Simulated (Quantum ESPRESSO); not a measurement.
# Energy of SnO along an even scaling of the cell

System: SnO (P4/nmm, 4 atoms in the cell).
Method: Kohn-Sham DFT of a periodic cell, PBE, SSSP 1.3 efficiency PBE, no spin polarisation (Quantum ESPRESSO 7.5).

The 7 runs differ only in the geometry, by an even scaling of the cell at fixed fractional positions. The structure derives from a Materials Project entry.

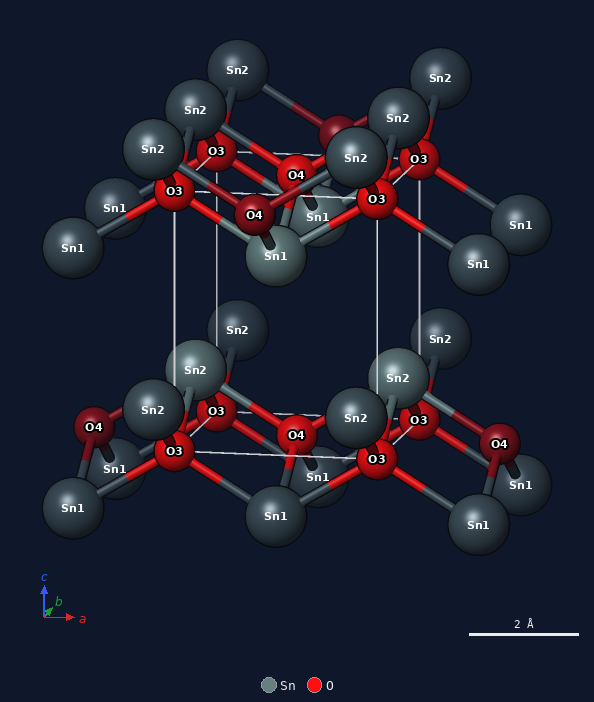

Figure 1. The structure of run 4 (ball-and-stick view of the cell of the calculation, seen slightly off an axis; neighbours outside the cell are drawn fainter; atoms are numbered from 1 in the order of the input).

### The input of run 4
```
&CONTROL
  calculation = 'scf'
  prefix = 'pwscf'
  outdir = './tmp'
  pseudo_dir = './pseudo'
  tprnfor = .true.
  tstress = .true.
  disk_io = 'low'
/
&SYSTEM
  ibrav = 0
  nat = 4
  ntyp = 2
  ecutwfc = 60
  ecutrho = 480
  nbnd = 28
  occupations = 'smearing'
  smearing = 'fd'
  degauss = 0.00367493
/
&ELECTRONS
  conv_thr = 8d-10
  electron_maxstep = 120
  mixing_beta = 0.5
/
ATOMIC_SPECIES
Sn   118.7100 Sn_pbe_v1.uspp.F.UPF
O     15.9990 O.pbe-n-kjpaw_psl.0.1.UPF
CELL_PARAMETERS angstrom
   3.8136952200    0.0000000000    0.0000000000
   0.0000000000    3.8136952200    0.0000000000
   0.0000000000    0.0000000000    4.8869133000
ATOMIC_POSITIONS crystal
Sn     0.5000000000    0.0000000000    0.7646261400
Sn     0.0000000000    0.5000000000    0.2353738600
O      0.0000000000    0.0000000000    0.0000000000
O      0.5000000000    0.5000000000    0.0000000000
K_POINTS automatic
7 7 6 0 0 0
```

### File pp_density.in of run 4
```
&INPUTPP
  prefix = 'pwscf'
  outdir = './tmp'
  filplot = 'density.dat'
  plot_num = 0
/
&PLOT
  nfile = 1
  filepp(1) = 'density.dat'
  iflag = 3
  output_format = 6
  fileout = 'density.cube'
/
```

### File pp_potential.in of run 4
```
&INPUTPP
  prefix = 'pwscf'
  outdir = './tmp'
  filplot = 'potential.dat'
  plot_num = 11
/
&PLOT
  nfile = 1
  filepp(1) = 'potential.dat'
  iflag = 3
  output_format = 6
  fileout = 'potential.cube'
/
```

Command:
```bash
OMP_NUM_THREADS=1 pw.x -in pw.in > pw.out
OMP_NUM_THREADS=1 pp.x -in pp_density.in > pp_density.out
OMP_NUM_THREADS=1 pp.x -in pp_potential.in > pp_potential.out
```

Lattice vectors (Å) and fractional positions of run 4:
```
   3.813695    0.000000    0.000000
   0.000000    3.813695    0.000000
   0.000000    0.000000    4.886913
Sn  0.500000  0.000000  0.764626
Sn  0.000000  0.500000  0.235374
O   0.000000  0.000000  0.000000
O   0.500000  0.500000  0.000000
```

Run 2 has the same physical settings and fractional positions; its lattice vectors (Å) are:
```
   3.762152    0.000000    0.000000
   0.000000    3.762152    0.000000
   0.000000    0.000000    4.820866
```

### Results, with one run withheld

| run | volume per atom (Å³) | free energy per atom, from the lowest run given (meV) | pressure (GPa) | gap on the mesh (eV) |
| --- | --- | --- | --- | --- |
| 1 | 16.703 | 57.07 | 10.79 | 0.15 |
| 2 | 17.058 | ? | ? | ? |
| 3 | 17.414 | 19.75 | 5.82 | 0.31 |
| 4 | 17.769 | 8.83 | 3.70 | 0.38 |
| 5 | 18.125 | 2.39 | 1.78 | 0.45 |
| 6 | 18.480 | 0.00 | 0.06 | 0.52 |
| 7 | 18.835 | 1.24 | −1.49 | 0.58 |

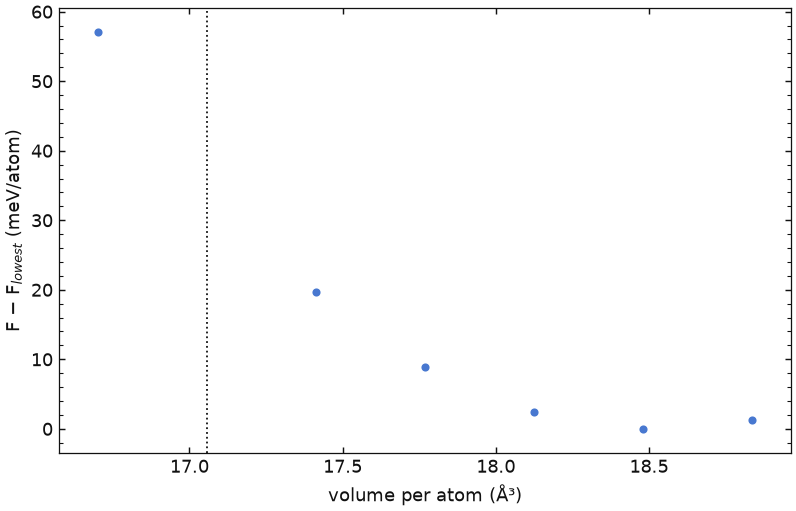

Figure 2. Free energy per atom of the runs given; the dotted line marks run 2.

Fit the runs given and predict run 2.

A cubic polynomial in V^(−2/3) (the Birch–Murnaghan form), fitted to the 6 runs given, misses them by at most 0.01 meV per atom. With x = V^(−2/3) − 0.14633 Å⁻², it reads F = 6.6772 + 3819.8 x + 5.455e+05 x² + 6.8457e+05 x³ (meV per atom). At run 2 it gives 35.67 meV per atom, and the run itself gives 35.65. The slope of the fit gives a pressure −dF/dV of 8.37 GPa there, and the run prints 8.18 GPa. The two needn't agree exactly: the fit is approximate, and the printed stress carries an error of its own. The fit has its minimum at 18.530 Å³ per atom, where V d²F/dV² gives 84.4 GPa. Cell shape and fractional positions are held, so this is the stiffness under even scaling; the relaxed bulk modulus wasn't computed and can be far lower in a crystal of layers, chains or molecules like this one. The gap on the mesh goes, without turning, from 0.15 eV in run 1 to 0.58 eV in run 7; run 2 has 0.23 eV. These are gaps of this functional on this mesh, which can miss the band edges; they aren't the measured gap.

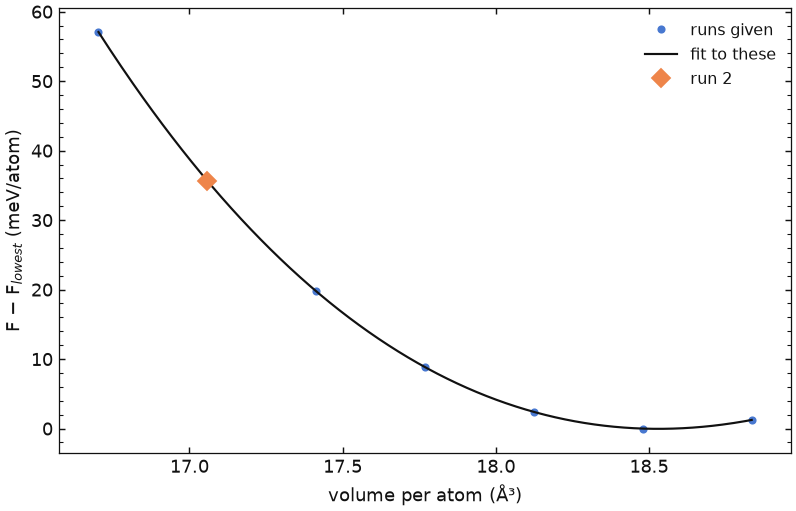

Figure 3. The fit and the withheld run.

### Some lines of the output (run 2)
```
[...]
     total energy              =    -409.54529588 Ry
     total energy              =    -409.82763667 Ry
     total energy              =    -409.87792335 Ry
     total energy              =    -409.88827580 Ry
     total energy              =    -409.88843696 Ry
     total energy              =    -409.88845699 Ry
     total energy              =    -409.88845791 Ry
     total energy              =    -409.88845793 Ry
     total energy              =    -409.88845795 Ry
     the Fermi energy is    10.6794 ev
!    total energy              =    -409.88845795 Ry
     The total energy is F=E-TS. E is the sum of the following terms:
     Computing stress (Cartesian axis) and pressure
          total   stress  (Ry/bohr**3)                   (kbar)     P=       81.78
```

Run times: 7 timed runs behind this (PBE single point; inputs of 4 atoms) needed 57 to 64 s of wall time each (median 59 s), on one thread of Arm Neoverse V2. The hosts were shared with other jobs, which can slow a run.
